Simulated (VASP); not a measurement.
# ZnAu: 7 runs along one coordinate

System: ZnAu (Pm-3m, 2 atoms in the cell).
Method: Kohn-Sham DFT of a periodic cell, PBE, VASP PAW PBE potentials, recommended, no spin polarisation (VASP 6.6.1).

The 7 runs differ only in the geometry, by an even scaling of the cell at fixed fractional positions. The structure derives from an entry of the Crystallography Open Database.

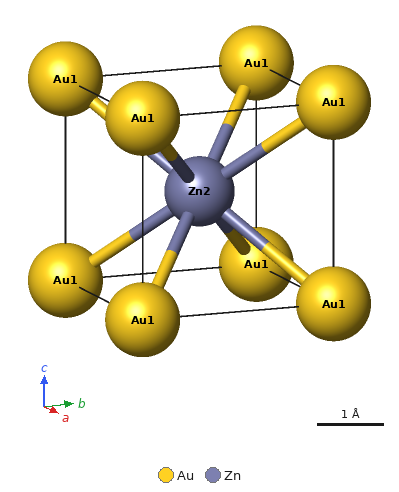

Figure 1. The structure of run 4 (ball-and-stick view of the cell of the calculation, seen slightly off an axis; atoms are numbered from 1 in the order of the input).

**INCAR of run 4**
```
SYSTEM = ZnAu
PREC = Accurate
ENCUT = 520
EDIFF = 1E-7
ISMEAR = -1
SIGMA = 0.05
LREAL = .FALSE.
LASPH = .TRUE.
NELM = 100
ALGO = Normal
ISIF = 2
LWAVE = .FALSE.
LCHARG = .TRUE.
GGA = PE
LELF = .TRUE.
LVHAR = .TRUE.
NBANDS = 18
```

**KPOINTS of run 4**
```
regular mesh
0
G
  8 8 8
  0 0 0
```

**POSCAR of run 4**
```
ZnAu
1.0
    3.1470000000      0.0000000000      0.0000000000
    0.0000000000      3.1470000000      0.0000000000
    0.0000000000      0.0000000000      3.1470000000
Au Zn
1 1
Direct
    0.0000000000      0.0000000000      0.0000000000
    0.5000000000      0.5000000000      0.5000000000
```

Command:
```bash
cat potpaw_PBE.64/Au/POTCAR potpaw_PBE.64/Zn/POTCAR > POTCAR
mpirun -np 1 vasp_std > vasp.out
```

Run 5 has the same physical settings and fractional positions; its lattice vectors (Å) are:
```
   3.167842    0.000000    0.000000
   0.000000    3.167842    0.000000
   0.000000    0.000000    3.167842
```

**Results, with one run withheld**

| run | volume per atom (Å³) | free energy per atom, from the lowest run given (meV) | pressure (GPa) |
| --- | --- | --- | --- |
| 1 | 14.648 | 69.98 | 15.71 |
| 2 | 14.960 | 43.17 | 11.78 |
| 3 | 15.272 | 23.56 | 8.32 |
| 4 | 15.583 | 10.29 | 5.24 |
| 5 | 15.895 | ? | ? |
| 6 | 16.207 | 0.00 | 0.12 |
| 7 | 16.518 | 1.73 | −2.00 |

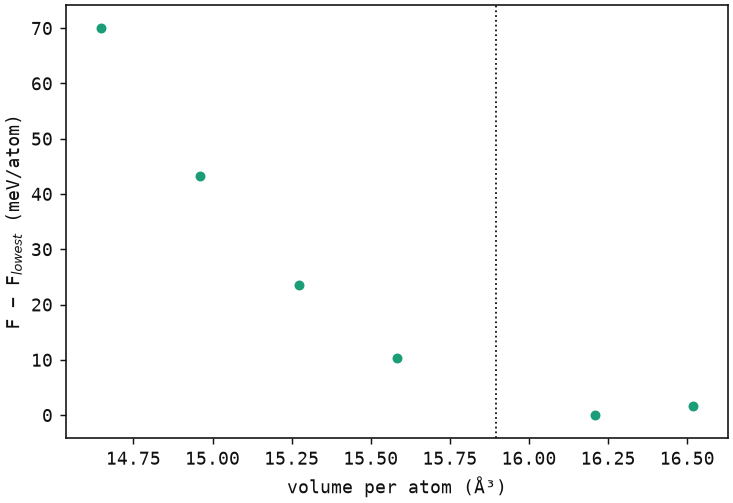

Figure 2. Free energy per atom of the runs given; the dotted line marks run 5.

Estimate the energy of run 5 from the others.

A cubic polynomial in V^(−2/3) (the Birch–Murnaghan form), fitted to the 6 runs given, misses them by at most 0.02 meV per atom. With x = V^(−2/3) − 0.16080 Å⁻², it reads F = 12.942 + 5434.7 x + 5.804e+05 x² + 2.291e+06 x³ (meV per atom). At run 5 it gives 2.65 meV per atom, and the run itself gives 2.65. The slope of the fit gives a pressure −dF/dV of 2.60 GPa there, and the run prints 2.52 GPa. The two needn't agree exactly: the fit is approximate, and the printed stress carries an error of its own. The fit has its minimum at 16.233 Å³ per atom, where V d²F/dV² gives 117 GPa: the bulk modulus at this level, since symmetry fixes the shape and the positions.

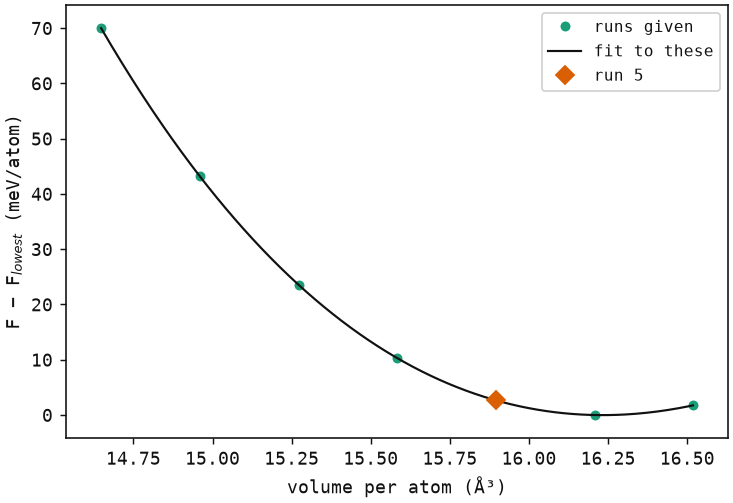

Figure 3. The fit and the withheld run.

**OSZICAR and lines of OUTCAR (run 5)**
```
N       E                     dE             d eps       ncg     rms          rms(c)
DAV:   1     0.128265486412E+03    0.12827E+03   -0.11659E+04  1308   0.164E+03
DAV:   2     0.230244737387E+00   -0.12804E+03   -0.12234E+03  1292   0.307E+02
DAV:   3    -0.514594327135E+01   -0.53762E+01   -0.53250E+01  1394   0.676E+01
DAV:   4    -0.519290380504E+01   -0.46961E-01   -0.46947E-01  1368   0.562E+00
DAV:   5    -0.519338804939E+01   -0.48424E-03   -0.48423E-03  1392   0.618E-01    0.811E+00
DAV:   6    -0.478567476774E+01    0.40771E+00   -0.11717E+00  1354   0.120E+01    0.520E+00
DAV:   7    -0.476167241471E+01    0.24002E-01   -0.29203E-02  1628   0.335E+00    0.278E+00
DAV:   8    -0.475395272005E+01    0.77197E-02   -0.91371E-03  1296   0.976E-01    0.148E-01
DAV:   9    -0.475396043836E+01   -0.77183E-05   -0.28555E-04  1536   0.259E-01    0.726E-02
DAV:  10    -0.475397149499E+01   -0.11057E-04   -0.38310E-05  1350   0.647E-02    0.174E-02
DAV:  11    -0.475397245932E+01   -0.96434E-06   -0.31878E-06  1322   0.243E-02    0.476E-03
DAV:  12    -0.475397223662E+01    0.22271E-06   -0.11880E-07   770   0.963E-03    0.925E-04
DAV:  13    -0.475397226990E+01   -0.33288E-07   -0.25732E-08   668   0.404E-03
   1 F= -.47539723E+01 E0= -.47530690E+01  d E =-.180653E-02
[... from OUTCAR:]
  free energy    TOTEN  =        -4.75397227 eV
  energy without entropy =       -4.75216574  energy(sigma->0) =       -4.75306901
 E-fermi :   6.7431     XC(G=0): -12.2642     alpha+bet :-11.0305
  free  energy   TOTEN  =        -4.7539722699 eV
  energy  without entropy=       -4.7521657408  energy(sigma->0) =       -4.75306901
```

Notes: Spin–orbit coupling is left out, which matters for Au.

Wall-clock times with 2 atoms in the input: PBE single point, 7.3 s; PBE equation of state (5 runs), 7.6 to 8.2 s each. They ran on one MPI rank of Intel Xeon Platinum 8559C (Emerald Rapids). Each time covers all that its run computed. The hosts were shared with other jobs, which can slow a run.
